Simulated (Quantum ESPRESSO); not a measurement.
## CdS: 7 runs along one coordinate

System: CdS (2 atoms in the cell).
Method: Kohn-Sham DFT of a periodic cell, r2SCAN, SG15 PBE 1.2, no spin polarisation (Quantum ESPRESSO 7.5).

The 7 runs differ only in the geometry, by an even scaling of the cell at fixed fractional positions. The structure derives from a Materials Project entry.

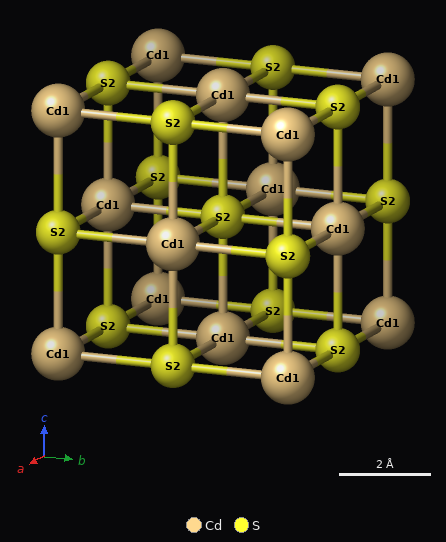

Figure 1. The structure of run 4 (ball-and-stick view of the cell 4 times as large as that of the calculation, set on its symmetry axes, seen slightly off an axis; atoms are numbered from 1 in the order of the input).

## Input of run 4
```
&CONTROL
  calculation = 'scf'
  prefix = 'pwscf'
  outdir = './tmp'
  pseudo_dir = './pseudo'
  tprnfor = .true.
  tstress = .true.
  disk_io = 'nowf'
/
&SYSTEM
  ibrav = 0
  nat = 2
  ntyp = 2
  ecutwfc = 70
  nbnd = 20
  input_dft = 'r2scan'
  occupations = 'smearing'
  smearing = 'fd'
  degauss = 0.00367493
  nosym = .true.
  nr1 = 40
  nr2 = 40
  nr3 = 40
/
&ELECTRONS
  conv_thr = 1d-08
  electron_maxstep = 120
  mixing_beta = 0.5
/
ATOMIC_SPECIES
Cd   112.4140 Cd_ONCV_PBE-1.2.upf
S     32.0600 S_ONCV_PBE-1.2.upf
CELL_PARAMETERS angstrom
   0.0000000000    2.7532440000    2.7532440000
   2.7532440000    0.0000000000    2.7532440000
   2.7532440000    2.7532440000    0.0000000000
ATOMIC_POSITIONS crystal
Cd     0.0000000000    0.0000000000    0.0000000000
S      0.5000000000    0.5000000000    0.5000000000
K_POINTS automatic
6 6 6 0 0 0
```

Command:
```bash
OMP_NUM_THREADS=1 mpirun -n 2 pw.x -nk 2 -in pw.in > pw.out
```

Run 6 differs from it as follows:
```diff
-   0.0000000000    2.7532440000    2.7532440000
-   2.7532440000    0.0000000000    2.7532440000
-   2.7532440000    2.7532440000    0.0000000000
+   0.0000000000    2.7894750496    2.7894750496
+   2.7894750496    0.0000000000    2.7894750496
+   2.7894750496    2.7894750496    0.0000000000
```

## Results, with one run withheld

```tsv
run	volume per atom (Å³)	free energy per atom, from the lowest run given (meV)	pressure (GPa)	gap on the mesh (eV)
1	19.618	4.54	2.69	0.58
2	20.036	0.00	0.78	0.58
3	20.453	0.15	−0.92	0.58
4	20.871	4.49	−2.43	0.58
5	21.288	12.53	−3.78	0.57
6	21.705	?	?	?
7	22.123	38.17	−6.03	0.56
```

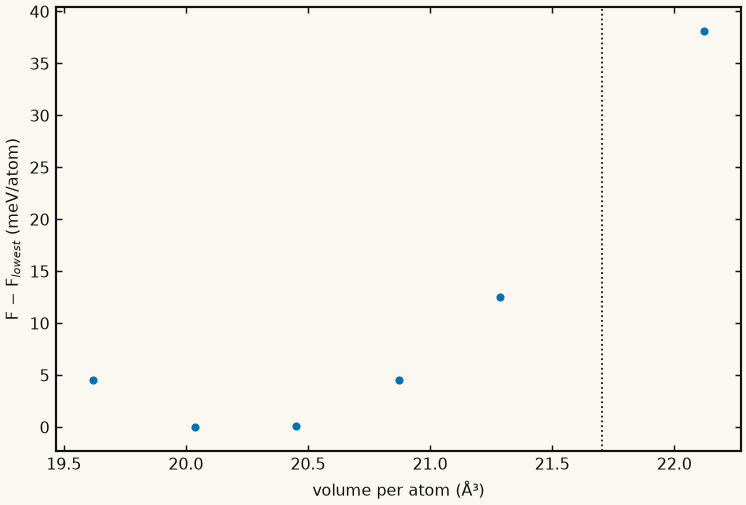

Figure 2. Free energy per atom of the runs given; the dotted line marks run 6.

Fit the runs given and predict run 6.

A cubic polynomial in V^(−2/3) (the Birch–Murnaghan form), fitted to the 6 runs given, misses them by under 0.01 meV per atom. With x = V^(−2/3) − 0.13262 Å⁻², it reads F = 2.3037 − 2669.7 x + 6.3663e+05 x² + 1.6192e+06 x³ (meV per atom). At run 6 it gives 23.86 meV per atom, and the run itself gives 23.88. The slope of the fit gives a pressure −dF/dV of −4.94 GPa there, and the run prints −4.97 GPa. The fit has its minimum at 20.228 Å³ per atom, where V d²F/dV² gives 82.6 GPa: the bulk modulus at this level, since symmetry fixes the shape and the positions.

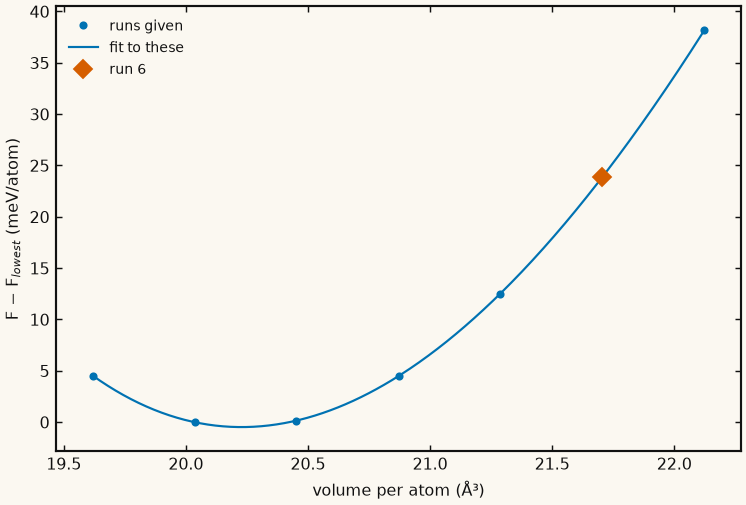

Figure 3. The fit and the withheld run.

## Some lines of the output (run 6)
```
[...]
     total energy              =    -331.31369381 Ry
     total energy              =    -331.40295437 Ry
     total energy              =    -331.41208075 Ry
     total energy              =    -331.41396697 Ry
     total energy              =    -331.41407887 Ry
     total energy              =    -331.41408224 Ry
     total energy              =    -331.41408237 Ry
     total energy              =    -331.41408244 Ry
     total energy              =    -331.41408246 Ry
     the Fermi energy is     9.7584 ev
!    total energy              =    -331.41408246 Ry
     The total energy is F=E-TS. E is the sum of the following terms:
     Computing stress (Cartesian axis) and pressure
          total   stress  (Ry/bohr**3)                   (kbar)     P=      -49.72
```

Notes: Further notes kept with the run: potentials made for another functional. Notes on the run: SCF correction compared to forces is large. Points of doubt noted for this run: potentials made for another functional.

Timing: 7 timed runs behind this (r2SCAN single point; inputs of 2 atoms) took 1.7 to 2 min of wall time each (median 1.8 min), on 2 MPI ranks of Intel Xeon 6975P-C (Granite Rapids). The hosts were shared, so the times are rough.
